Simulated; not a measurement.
# YGe (Cmcm): convergence with scf convergence dr2 threshold

Aim: find how far scf convergence dr2 threshold must go before the results for YGe settle, at LDA+U. This setting moves, with any that are tied to it; all else stays.

Everything below comes from runs of the program. Logs are shortened: lines on timing, memory, paths and dates and some standing lists are left out, and cuts for length are marked.

### Step 1. The crystal as given

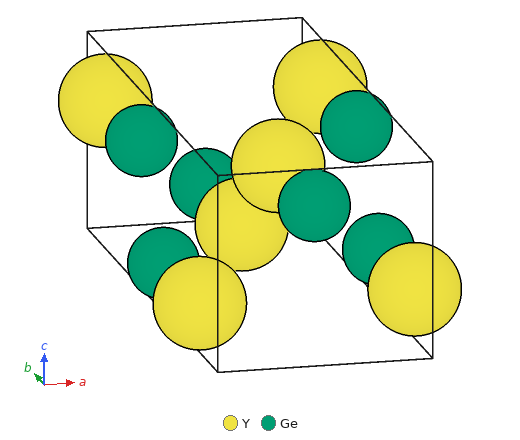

The structure, seen slightly off an axis (yttrium yellow, germanium teal).

The cell comes from a database or a generator and needn't be the stable form of this composition.

### Step 2. With scf convergence dr2 threshold 0.01

input.yaml reads:

```yaml
crystal:
  lattice:
    - [2.1412800099, -5.3621999791, 0.0]
    - [2.1412800099, 5.3621999791, 0.0]
    - [0.0, 0.0, 3.95459903]
  atoms:
    - { symbol: "Y", position: [0.86139415, 0.13860585, 0.25] }
    - { symbol: "Y", position: [0.13860585, 0.86139415, 0.75] }
    - { symbol: Ge, position: [0.58438231, 0.41561769, 0.25] }
    - { symbol: Ge, position: [0.41561769, 0.58438231, 0.75] }
hamiltonian:
  xc: lda
  pseudopotentials: { kind: paw, level: accurate }
  hubbard: { sites: [{ species: "Y", l: d, u_eff: 1.0 }] }
kpoints:
  mp_grid: { grid: [6, 6, 6] }
scf:
  occupations: { method: fermi_dirac, width: 0.05 }
  convergence: { dr2_threshold: 0.01 }
output:
  forces: true
  stress: true
  eigenvalues: true
```

Potentials or basis: built-in PAW earlier set.

Command:

```console
$ dft run input.yaml --threads 2 --pin off --max-ram 5632MiB --backend cpu --events-out ev --progress --plain --runs-dir out
```

Log:

```text
Warning: scf.convergence.dr2_threshold = 1e-2 eV is looser than this run's default, which is 1e-7 eV or tighter. The error in the forces grows as the threshold's square root, so leave the key out unless less accurate forces are enough
Warning: output.stress: scf.convergence.dr2_threshold = 1e-2 eV is looser than the 4e-10 eV advised for a printed stress (1e-10 eV for each atom of the cell: 4). What an SCF threshold leaves in a stress goes as its square root, and in the free energy as the threshold itself, and one threshold admits the most on a small cell: of the crystals measured, under no hybrid functional and no lock of the moments, on runs that ended without the residual-converged pass, on stresses that held no estimate of that error, the worst erred by over 100 MPa in a component at 1e-7 eV an atom and by under 5 at 1e-10. Set scf.convergence.dr2_threshold to 4e-10 eV or tighter. The threshold is an SCF's pass mark: one that does not reach it within its budget of iterations ends unconverged, or closes short of it on a stop that the run arms, and scf.convergence.dr2_threshold's page says what that costs each kind of run
Warning: RAYON_NUM_THREADS=2 ignored (pool sized by the plan → 2); use --threads N
Y: projections on atomic orbitals take those of the free atom [Ar 3d10] 4s2 4p6 4d1 5s2 5p0, of charge +0.00 (hamiltonian.pseudopotentials.projection_atoms); the dataset's partial waves leave at most 3.5e-7 of an orbital's norm unspanned inside its sphere
Ge: projections on atomic orbitals take those of the free atom [Ar] 3d10 4s2 4p2, of charge +0.00 (hamiltonian.pseudopotentials.projection_atoms); the dataset's partial waves leave at most 2.3e-7 of an orbital's norm unspanned inside its sphere
Engine: dft, aarch64-unknown-linux-gnu
Pseudopotentials: kind: paw, level: accurate
Pseudopotential: Y, paw, valence charge 11, recommended cutoff 480 eV (high), Y.paw
Pseudopotential: Ge, paw, valence charge 14, recommended cutoff 560 eV (normal), Ge.paw#accurate
Functional definition: SPW92
  exchange = slater_x
  correlation = pw_c
Crystal: 4 atoms, lattice volume = 90.813 Å³
Basis set: ecut = 560 eV, 2743 PW (Γ)
Bands: 30, of which v1, the nominal top of the filled ones, is band 25 counted from 1 (24 counted from 0)
[... 38 lines left out ...]
  E_paw        = -8474.359291  (= ΣΔE_a, less E_core_relax)
  E_vpaw       = -476.221697  (= ΣTr[D̂ρ^β], less what the cores' own moments, if any, meet on the grid)
  E_core_relax = -0.037828  (the energy of the cores' relaxation)
  E_aug_tail   = 0.000047  (compensation charges beyond the density's cutoff)
  E_ewald      = -4500.582456
  E_core_change = 3.815960  (= ΣΔE_core)
  E_smearing   = -0.022264  (= −TS)
  E_closure    = 0.000000  (closes the sum)
  Σ components = -15925.856795   (vs F -15925.856795, Δ=0.00e0)
--- Forces (eV/Å), atoms counted from 1 ---
  atom   1  Y     -0.00000000    -0.05914601    -0.00000000
  atom   2  Y      0.00000000     0.05914601     0.00000000
  atom   3  Ge     0.00000000    -0.05221514     0.00000000
  atom   4  Ge    -0.00000000     0.05221514    -0.00000000
  max |Σ_I F_I| component: 0.00e0 eV/Å
--- Stress (GPa, compression-positive) ---
       -3.980107      -0.000000       0.000000
       -0.000000      -3.616581       0.000000
        0.000000       0.000000      -2.986593
  P = ⅓ Tr σ = -3.5278 GPa (-35.278 kbar)
--- Band table (eV; the first three rows and the last of 52) ---
  k-point 0: bands = ["-31.1510", "-31.1002", "-12.9366", "-12.8962", "-12.8383", "-12.8293", "-12.8160", "-12.8150", "-12.7939", "-12.7922", "-12.7594", "-12.7554", "-11.3894", "-11.2002", "-11.1930", "-11.1584", "-11.0494", "-11.0342", "0.5690", "4.3911", "8.5440", "9.5271", "10.1867", "10.6103", "11.8132", "12.0023", "12.9035", "13.9891", "14.1490", "14.2086"]
  k-point 1: bands = ["-31.1461", "-31.1025", "-12.9294", "-12.8893", "-12.8496", "-12.8328", "-12.8240", "-12.8208", "-12.7937", "-12.7856", "-12.7626", "-12.7576", "-11.3634", "-11.2142", "-11.1858", "-11.1491", "-11.0799", "-11.0694", "0.8485", "4.3992", "8.6182", "8.7611", "9.4320", "11.1821", "11.5108", "11.6614", "12.6401", "13.1738", "14.1891", "14.5540"]
  k-point 2: bands = ["-31.1333", "-31.1087", "-12.9089", "-12.8719", "-12.8637", "-12.8496", "-12.8451", "-12.8341", "-12.7887", "-12.7799", "-12.7671", "-12.7627", "-11.2952", "-11.2507", "-11.1768", "-11.1549", "-11.1331", "-11.1259", "1.6417", "3.9653", "7.7523", "9.1669", "9.3236", "10.1288", "10.2172", "11.2031", "13.3398", "13.6523", "14.7294", "14.9727"]
  k-point 51: bands = ["-31.1151", "-31.1151", "-12.8785", "-12.8785", "-12.8581", "-12.8581", "-12.8555", "-12.8555", "-12.7845", "-12.7845", "-12.7675", "-12.7675", "-11.4032", "-11.4032", "-11.1355", "-11.1355", "-11.0510", "-11.0510", "3.0783", "3.0783", "7.2302", "7.2302", "9.8944", "9.8944", "11.3854", "11.3854", "13.4266", "13.4266", "13.8591", "13.8591"]
Occupation matrices written to <dir>
```

occupation_matrices:

```text
# The occupation matrices of the corrected shells as a run of the program 0.0.0 ended. An entry of
# hamiltonian.hubbard.sites starts from them by `starting_ns: <path of this file>`, where that key's refused
# combinations let it.
# Free energy -15925.856795 eV.
[... 27 lines left out ...]
  site1_d:
    matrix:
      - [0.18275927048353435, 1.5829351718288365e-17, -2.8189256484623115e-18, 0.009957419604217936, -1.951563910473908e-18]
      - [1.5829351718288365e-17, 0.24230722145907474, 2.168404344971009e-18, 2.6020852139652106e-17, 4.119968255444917e-18]
      - [-3.0357660829594124e-18, 2.168404344971009e-18, 0.2082538196152933, 6.5052130349130266e-18, 2.3201926491189795e-17]
      - [0.009957419604217933, 2.5912431922403556e-17, 6.7220534694101275e-18, 0.21226468912572136, 1.0842021724855044e-18]
      - [-2.6020852139652106e-18, 3.686287386450715e-18, 2.3201926491189795e-17, 6.505213034913027e-19, 0.18046874532015408]
```

It took 7 s on 2 threads of Arm Neoverse V2, shared host; peak memory 0.69 GiB.

What came out:

```
Free energy            : -15925.8568 eV
Pressure               : -3.5 GPa
Largest force          : 0.059 eV/Å
Band gap on the k mesh : none (metal or under the smearing width)
```

### Step 3. With scf convergence dr2 threshold 0.001

input.yaml, as its differences from that of step 2:

```diff
@@ -18,3 +18,3 @@
   occupations: { method: fermi_dirac, width: 0.05 }
-  convergence: { dr2_threshold: 0.01 }
+  convergence: { dr2_threshold: 0.001 }
 output:
```

Potentials or basis: built-in PAW earlier set.

Command:

```console
$ dft run input.yaml --threads 2 --pin off --max-ram 5632MiB --backend cpu --events-out ev --progress --plain --runs-dir out
```

Wall time 7.3 s (2 threads of Arm Neoverse V2, shared host); peak memory 0.69 GiB.

What came out:

* Free energy: -15925.8568 eV
* Pressure: -3.5 GPa
* Largest force: 0.059 eV/Å
* Band gap on the k mesh: none (metal or under the smearing width)

### Step 4. With scf convergence dr2 threshold 0.0001

input.yaml, as its differences from that of step 3:

```diff
@@ -18,3 +18,3 @@
   occupations: { method: fermi_dirac, width: 0.05 }
-  convergence: { dr2_threshold: 0.001 }
+  convergence: { dr2_threshold: 0.0001 }
 output:
```

Command:

```console
$ dft run input.yaml --threads 2 --pin off --max-ram 5632MiB --backend cpu --events-out ev --progress --plain --runs-dir out
```

Wall time 7.8 s (2 threads of Arm Neoverse V2, shared host); peak memory 0.69 GiB.

What came out:

```
Free energy            : -15925.8568 eV
Pressure               : -3.5 GPa
Largest force          : 0.062 eV/Å
Band gap on the k mesh : none (metal or under the smearing width)
```

### Step 5. With scf convergence dr2 threshold 1e-05

input.yaml, as its differences from that of step 4:

```diff
@@ -18,3 +18,3 @@
   occupations: { method: fermi_dirac, width: 0.05 }
-  convergence: { dr2_threshold: 0.0001 }
+  convergence: { dr2_threshold: 1.0e-05 }
 output:
```

Command:

```console
$ dft run input.yaml --threads 2 --pin off --max-ram 5632MiB --backend cpu --events-out ev --progress --plain --runs-dir out
```

Wall time 7.9 s (2 threads of Arm Neoverse V2, shared host); peak memory 0.69 GiB.

What came out:

| Quantity | Value |
| --- | --- |
| Free energy | -15925.8568 eV |
| Pressure | -3.5 GPa |
| Largest force | 0.063 eV/Å |
| Band gap on the k mesh | none (metal or under the smearing width) |

### Step 6. With scf convergence dr2 threshold 1e-06

input.yaml, as its differences from that of step 5:

```diff
@@ -18,3 +18,3 @@
   occupations: { method: fermi_dirac, width: 0.05 }
-  convergence: { dr2_threshold: 1.0e-05 }
+  convergence: { dr2_threshold: 1.0e-06 }
 output:
```

Potentials or basis: built-in PAW earlier set.

Command:

```console
$ dft run input.yaml --threads 2 --pin off --max-ram 5632MiB --backend cpu --events-out ev --progress --plain --runs-dir out
```

Run time: 8.2 s. Hardware: 2 threads of Arm Neoverse V2, shared host; peak memory 0.69 GiB.

The run converged. Its results:

```yaml
Free_energy: -15925.8568 eV
Pressure: -3.5 GPa
Largest_force: 0.062 eV/Å
Band_gap_on_the_k_mesh: none (metal or under the smearing width)
```

### Step 7. With scf convergence dr2 threshold 1e-07

input.yaml, as its differences from that of step 6:

```diff
@@ -18,3 +18,3 @@
   occupations: { method: fermi_dirac, width: 0.05 }
-  convergence: { dr2_threshold: 1.0e-06 }
+  convergence: { dr2_threshold: 1.0e-07 }
 output:
```

Command:

```console
$ dft run input.yaml --threads 2 --pin off --max-ram 5632MiB --backend cpu --events-out ev --progress --plain --runs-dir out
```

It took 8.5 s on 2 threads of Arm Neoverse V2, shared host; peak memory 0.69 GiB.

The run converged. Its results:

```
Free energy            : -15925.8568 eV
Pressure               : -3.5 GPa
Largest force          : 0.062 eV/Å
Band gap on the k mesh : none (metal or under the smearing width)
```

### Step 8. With scf convergence dr2 threshold 1e-09

input.yaml, as its differences from that of step 7:

```diff
@@ -18,3 +18,3 @@
   occupations: { method: fermi_dirac, width: 0.05 }
-  convergence: { dr2_threshold: 1.0e-07 }
+  convergence: { dr2_threshold: 1.0e-09 }
 output:
```

Command:

```console
$ dft run input.yaml --threads 2 --pin off --max-ram 5632MiB --backend cpu --events-out ev --progress --plain --runs-dir out
```

Wall time 10 s (2 threads of Arm Neoverse V2, shared host); peak memory 0.7 GiB.

Results (log left out):

| Quantity | Value |
| --- | --- |
| Free energy | -15925.8568 eV |
| Pressure | -3.5 GPa |
| Largest force | 0.062 eV/Å |
| Band gap on the k mesh | none (metal or under the smearing width) |

### Step 9. With scf convergence dr2 threshold 1e-11

input.yaml, as its differences from that of step 8:

```diff
@@ -18,3 +18,3 @@
   occupations: { method: fermi_dirac, width: 0.05 }
-  convergence: { dr2_threshold: 1.0e-09 }
+  convergence: { dr2_threshold: 1.0e-11 }
 output:
```

Potentials or basis: built-in PAW earlier set.

Command:

```console
$ dft run input.yaml --threads 2 --pin off --max-ram 5632MiB --backend cpu --events-out ev --progress --plain --runs-dir out
```

Run time: 11 s. Hardware: 2 threads of Arm Neoverse V2, shared host; peak memory 0.69 GiB.

It converged, with:

```
Free energy            : -15925.8568 eV
Pressure               : -3.5 GPa
Largest force          : 0.062 eV/Å
Band gap on the k mesh : none (metal or under the smearing width)
```

### Step 10. Result

```
scf convergence dr2 threshold  energy less the tightest run, at zero smearing (meV/atom)  largest force (eV/Å)  SCF cycles  CPU time (s)  peak memory (GiB)
                         0.01                                                       0.01                 0.059           5            14               0.69
                        0.001                                                       0.01                 0.059           5            14               0.69
                       0.0001                                                       0.00                 0.062           6            15               0.69
                        1e-05                                                       0.00                 0.063           6            15               0.69
                        1e-06                                                       0.00                 0.062           7            16               0.69
                        1e-07                                                       0.00                 0.062           8            17               0.69
                        1e-09                                                       0.00                 0.062           9            20                0.7
                        1e-11                                                       0.00                 0.062          11            22               0.69
```

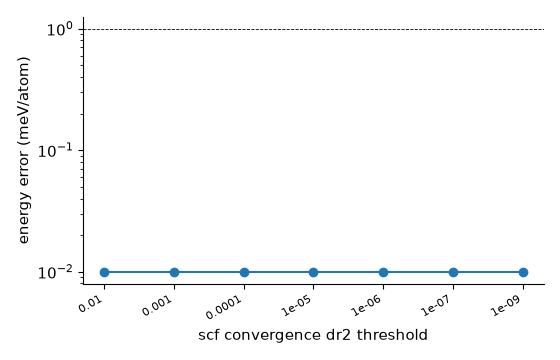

Size of the energy error against the tightest run, which is left out; errors under 0.01 meV/atom are drawn at 0.01, and the dashed line marks 1 meV/atom.

Against the tightest run, the energy stays within 1 meV/atom from 0.01 on; the largest force stays within 0.005 eV/Å from 0.01 on. The tightest run that finished is the yardstick and may itself not be fully converged.

Caveats: U without spin polarisation on a metal has little footing; the PAW data sets come from PBE, with cores solved anew for the run's functional, which leaves a small shift of forces and pressure; the U is typed as a test and isn't derived for this compound.
